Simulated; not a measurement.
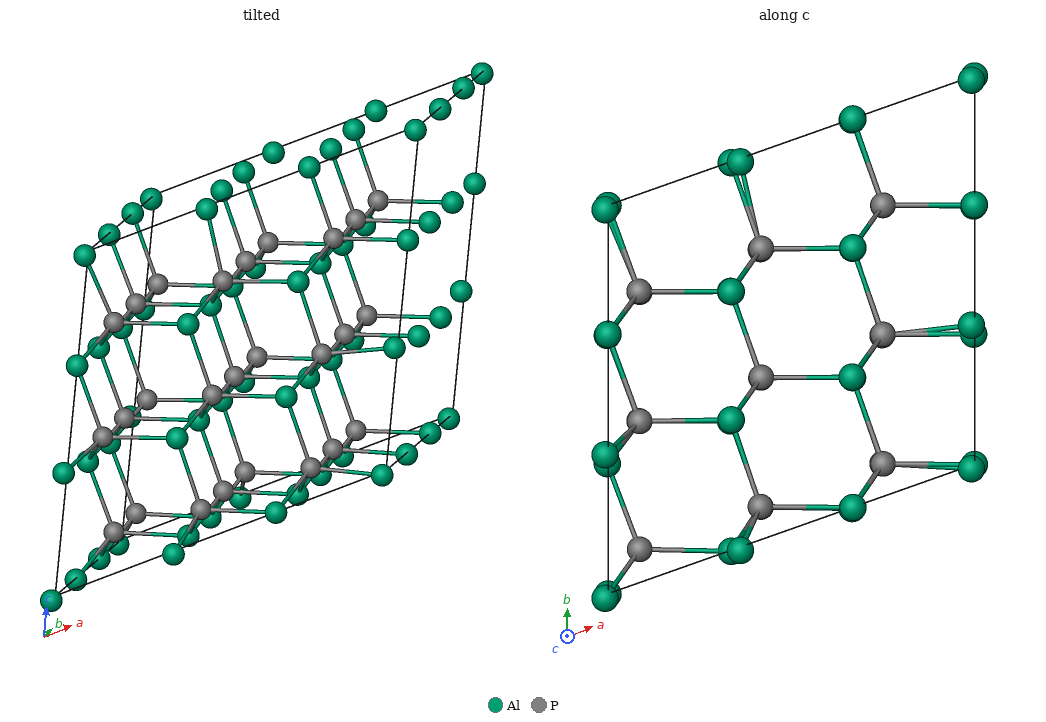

We look at a ball-and-stick model of the crystal slightly off an axis and along the c axis. The outline marks the simulation cell.

Cell constants: a = 11.56 Å, b = 11.56 Å, c = 11.56 Å, α = 60.00°, β = 60.00°, γ = 60.00°.

Sticks mark Al–P up to 2.95 Å (cut-off distances).

The composition is Al27P26.

> What kind of lattice is this?

Face-centred cubic.

> What lies around P?

Each P has four Al in a tetrahedral arrangement at about 2.3 to 2.4 Å.

> Is the bonded network molecular, chain-like, layered or three-dimensional?

The bonds build a three-dimensional framework.

The structure comes from a structure as deposited in the Crystallography Open Database, repeated into a supercell with a point defect put in. The atoms were relaxed in a fixed cell with DFT, PBE, plane-wave PAW, scalar-relativistic.

Timing: a run of the calculation behind this (53 atoms in its input) took 2.8 min of wall time on 4 threads of Intel Xeon Platinum 8559C (Emerald Rapids), with a peak memory of 4.8 GiB. The host was shared, and the program was a development build.
